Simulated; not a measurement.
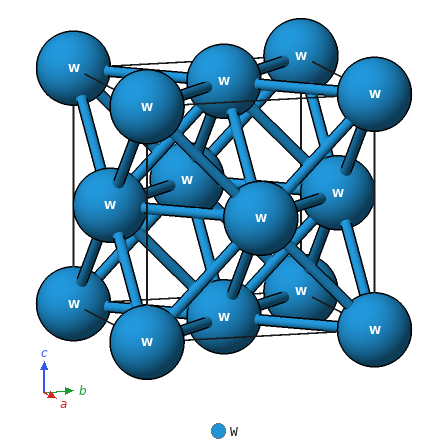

System: W, space group Fm-3m (No. 225). The picture shows the conventional cell.

Starting cell:
```cif
data_structure
_symmetry_space_group_name_H-M 'P 1'
_symmetry_Int_Tables_number 1
_cell_length_a 2.8709
_cell_length_b 2.8709
_cell_length_c 2.8709
_cell_angle_alpha 60.000
_cell_angle_beta 60.000
_cell_angle_gamma 60.000
_cell_volume 16.73
loop_
_atom_site_label
_atom_site_type_symbol
_atom_site_fract_x
_atom_site_fract_y
_atom_site_fract_z
_atom_site_occupancy
W1 W 0.00000 0.00000 0.00000 1
```

Computed with an electronic-structure code: volume and cell lengths of one structure relaxed by several density functionals; plane waves with PAW datasets, Γ-centred k mesh. All runs: no spin polarisation.

```
       setting     value
   occupations  Gaussian
smearing width    0.1 eV
```

The space group named is that of the starting cell.

What does the calculation give for the volume by functional? The cases: PBE+D3(BJ); LDA; PBE.

LDA gives 15.673 Å³/atom, PBE+D3(BJ) 16.060 Å³/atom and PBE 16.448 Å³/atom.

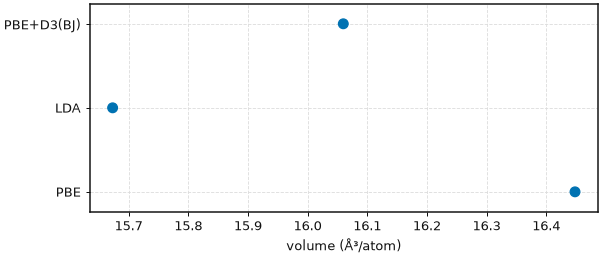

Wall time of the runs, where recorded: PBE cell relaxation, 8.7 s; PBE+D3(BJ) cell relaxation, 10 s; LDA cell relaxation, 11 s. They ran on one thread of Arm Neoverse V2. The times give a sense of scale, and aren't a controlled comparison. The hosts were shared, so the times are rough. The program was a development build.
